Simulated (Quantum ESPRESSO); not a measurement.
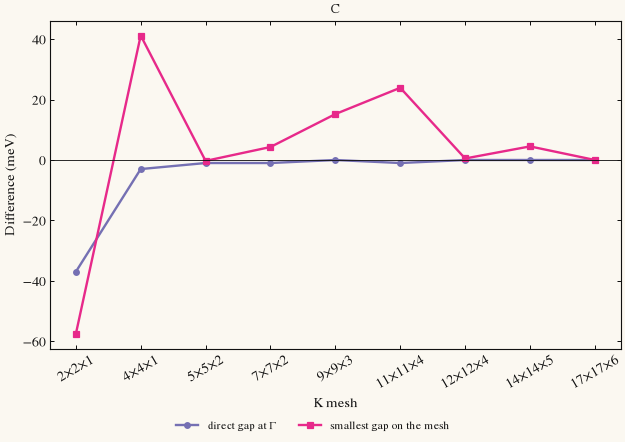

Gaps of C, space group P6_3/mmc, 8 atoms in the cell (a = 2.522 Å, c = 8.237 Å (hexagonal axes)) as the k mesh is raised, all else fixed. The plot shows differences from the last run. Method: PBE, PseudoDojo 0.4 SR PBE stringent, no spin polarisation, no spin-orbit coupling, 1116 eV cutoff, Fermi-Dirac smearing of 0.05 eV (Quantum ESPRESSO).

### How well are these gaps converged with the k mesh?

The direct gap at Γ starts −37 meV from the last run and stays within 10 meV of it from 4×4×1 on. The smallest gap on the mesh also hangs on how near the points fall to the band edges: over the last three meshes it lies between 4.473 and 4.478 eV.

| k mesh | direct gap at Γ (eV) | smallest gap on the mesh (eV) |
| --- | --- | --- |
| 2×2×1 | 5.183 | 4.416 |
| 4×4×1 | 5.217 | 4.515 |
| 5×5×2 | 5.219 | 4.473 |
| 7×7×2 | 5.219 | 4.478 |
| 9×9×3 | 5.220 | 4.489 |
| 11×11×4 | 5.219 | 4.497 |
| 12×12×4 | 5.220 | 4.474 |
| 14×14×5 | 5.220 | 4.478 |
| 17×17×6 | 5.220 | 4.473 |

LDA, GGA and most meta-GGA functionals understate gaps. This is a hexagonal form of diamond, not graphite.

Run times: 9 timed runs behind this (PBE single point; inputs of 8 atoms) needed 2.6 s to 2 min of wall time each (median 22 s), on one thread of Intel Xeon Platinum 8488C (Sapphire Rapids). Launch command: `OMP_NUM_THREADS=1 pw.x -in pw.in > pw.out`. The hosts were shared with other jobs. Quantum ESPRESSO was version 7.5.
